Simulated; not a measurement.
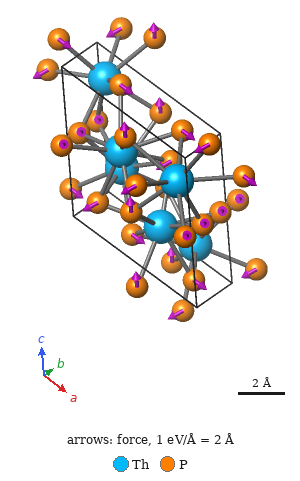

Starting geometry of crystalline Th3P4 (set up in I-43d) with the computed forces as purple arrows. Style: ball-and-stick. Shown: the cell of the calculation, slightly off an axis.

Level of theory: DFT, r2SCAN, plane-wave PAW, default files, scalar-relativistic. Settings: plane-wave cutoff 500 eV; k-point mesh 4 × 4 × 4; occupations fermi dirac; smearing width 0.02 eV; no spin polarisation; atoms relaxed in a fixed cell; force threshold 0.02 eV/Å; at most 60 steps.

**What follows when this structure is relaxed?**

It isn't relaxed: the largest force vector, on P atoms, is 0.40 eV/Å. The atoms end up moving mostly along the starting forces (cosine between the two patterns 1.00). The energy falls by 7.4 meV per atom in 2 accepted moves (3 points after the start). The largest force component goes from 0.23 to 0.013 eV/Å. 1 step only repeated the SCF at the same geometry. The largest moves, 0.070 Å, are those of P atoms. Th stays in place. The lattice vectors keep their values. Among the contacts that change: P–Th 2.986 → 3.030 Å, P–Th 2.979 → 2.936 Å. The space group stays I-43d (No. 220). The run took of the order of 100 core-seconds on a shared host.
